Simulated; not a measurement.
```
CELL_PARAMETERS angstrom
4.39700 0.00000 0.00000
-2.19850 3.80791 0.00000
0.00000 0.00000 22.29000
ATOMIC_POSITIONS crystal
Ca 0.66667 0.33333 0.56463
Ca 0.33333 0.66667 0.89797
Ca 0.00000 0.00000 0.23130
Ca 0.00000 0.00000 0.76870
Ca 0.66667 0.33333 0.10203
Ca 0.33333 0.66667 0.43537
As 0.66667 0.33333 0.83333
As 0.00000 0.00000 0.50000
As 0.33333 0.66667 0.16667
I 0.66667 0.33333 0.33333
I 0.33333 0.66667 0.66667
I 0.00000 0.00000 0.00000
```

Space group R-3m; the calculation finds a residual pressure of about −3 GPa at this fixed cell.

Level of theory: DFT LDA, scalar-relativistic, plane waves, PAW.

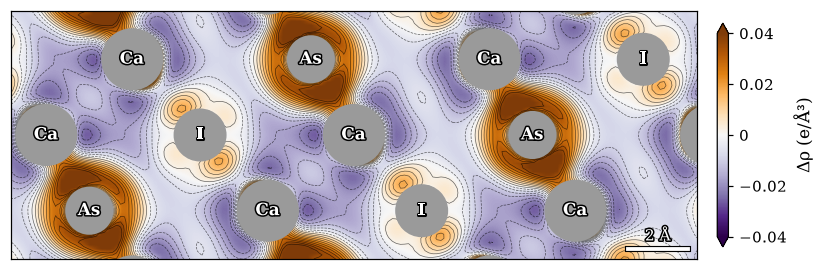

Ca₂AsI. Density of the crystal less the sum of free-atom densities: a map on the (110) plane of the conventional cell, with grey discs over the atomic cores. Cores are masked to 1.0 Å (Ca), 0.8 Å (As) and 0.9 Å (I).

In a PAW calculation such maps are meaningful between the atoms, not at the nuclei.

> Read the map: where is density gained and where lost?

As–Ca (2.92 Å): Δρ is +0.04 e/Å³ at the midpoint.
- Ca–I (3.41 Å): Δρ is about zero at the midpoint, so little or no bond charge builds up halfway.
- Over the whole cell, outside the masked cores, the largest gain, 0.05 e/Å³, lies 1.2 Å from an arsenic nucleus and 1.8 Å from a calcium one, and the largest loss, 0.03 e/Å³, lies 1.3 Å from a calcium nucleus.
- The rearranged charge, half the integral of |Δρ|, is about 0.21 e an atom.
- Bader charges: Ca +1.35, As −1.87 and I −0.83 e.

The run took 120 s on 1 thread of Arm Neoverse N1, on a shared host, peak memory 0.71 GiB.
